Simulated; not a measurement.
```
Be N
1.0
     2.83483    0.00000    0.00000
    -1.41741    2.45503    0.00000
     0.00000    0.00000   14.58634
Be N
9 6
Direct
  0.66667 0.33333 0.19253
  0.33333 0.66667 0.52586
  0.00000 0.00000 0.85920
  0.00000 0.00000 0.31760
  0.66667 0.33333 0.65093
  0.33333 0.66667 0.98426
  0.00000 0.00000 0.08885
  0.66667 0.33333 0.42218
  0.33333 0.66667 0.75551
  0.00000 0.00000 0.20413
  0.66667 0.33333 0.53747
  0.33333 0.66667 0.87080
  0.66667 0.33333 0.04166
  0.33333 0.66667 0.37499
  0.00000 0.00000 0.70833
```

Space group R3m; a cell that goes back to a database of computed crystals (as listed there, or changed since), not necessarily the ambient phase; started from the database structure prototype, which need not be the ambient phase.

These are results of DFT, r2SCAN, plane waves, PAW, not measurements.

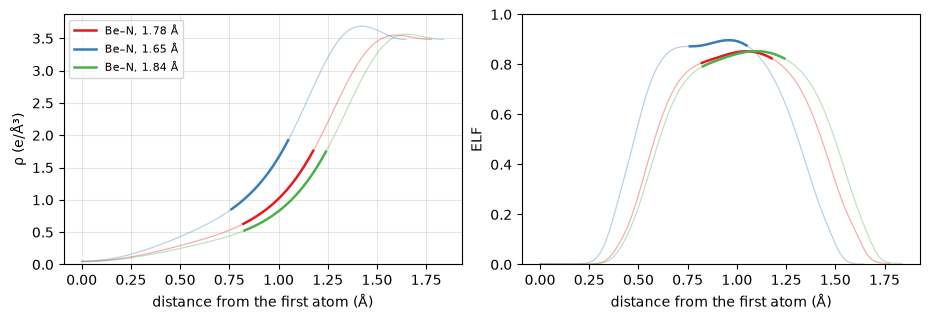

Be₃N₂. Valence charge density (pseudo) and electron localisation function along straight lines between neighbouring atoms. Thin, pale parts lie inside the atomic spheres.

Core electrons are frozen (PAW), and the valence fields are smoothed inside the atomic spheres.

Q: Compare the contacts.

A: Be–N (1.78 Å): the density is about 0.75 e/Å³ at the midpoint; the ELF peaks at about 0.85 in the valence shell of N, 0.7 Å from its nucleus, and is about 0.80 at the midpoint.
Be–N (1.65 Å): ρ at the midpoint is about 1 e/Å³; the ELF peaks at about 0.90 between the atoms.
Be–N (1.84 Å): the density is about 0.66 e/Å³ at the midpoint; the ELF peaks at about 0.85 in the valence shell of N, 0.7 Å from its nucleus, and is about 0.80 at the midpoint.

The r2SCAN single point behind this (5 atoms in its input) needed 5.2 s on 4 threads of Arm Neoverse V1, with a peak memory of 0.48 GiB. The command was `dft run input.yaml --threads 4 --pin off --max-ram 4608MiB --backend cpu --events-out ev --progress --plain --runs-dir out`. The host was shared with other jobs. The program was a development build.
